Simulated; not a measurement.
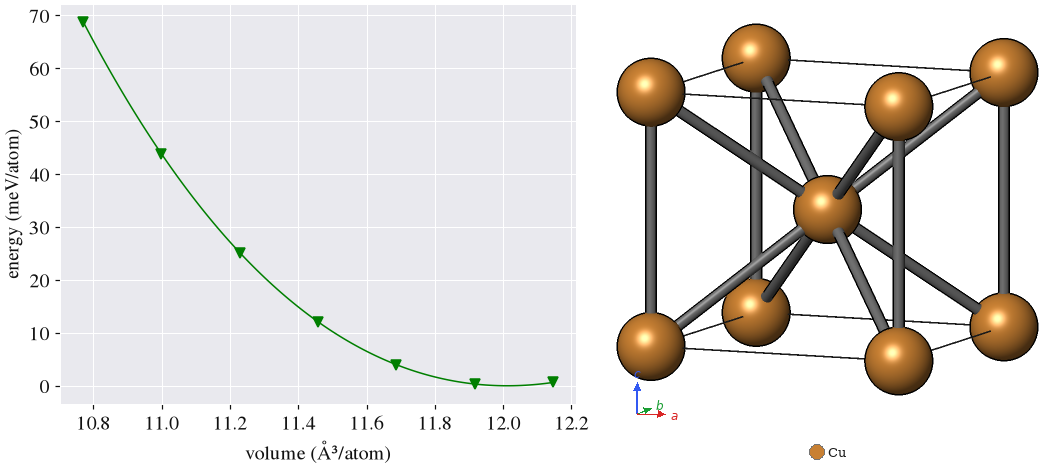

The figure shows the energy against volume for Cu, space group I4/mmm (No. 139). The conventional cell is drawn beside the plot.

The given structure:
```yaml
crystal:
  lattice:
    - [-1.44279, 1.44279, 1.37608]
    - [1.44279, -1.44279, 1.37608]
    - [1.44279, 1.44279, -1.37608]
  atoms:
    - { symbol: Cu, position: [0.00000, 0.00000, 0.00000] }
```

Computed with an electronic-structure code: plane-wave DFT, no spin polarisation; energies at scaled volumes of the given cell, shape and fractions fixed, counted from the fit's minimum, third-order Birch-Murnaghan fit. Level: PBE.

k mesh 13×13×13; occupations Fermi–Dirac; smearing width 0.05 eV; potentials built-in PAW; wave cutoff 420 eV; density cutoff 1680 eV.

From this curve and the settings, what does the calculation give for the pressure at the same points?

The pressure falls from 19.81 GPa at volume 10.77 Å³/atom to −1.48 GPa at 12.15 Å³/atom, and changes sign near 12.02 Å³/atom.

```csv
volume (Å³/atom),pressure (GPa)
10.77,19.81
11.00,15.16
11.23,11.02
11.46,7.32
11.69,4.04
11.92,1.12
12.15,-1.48
```

Limits of the calculation: the atomic fractions, and in a volume scan the shape, are frozen while scaling, which makes layered, chain and framework solids too stiff.

Cost: a run of the PBE equation of state behind this took 18 s of wall time on one thread of Intel Xeon at 2.3 GHz. The host was shared with other jobs. The program was a development build.
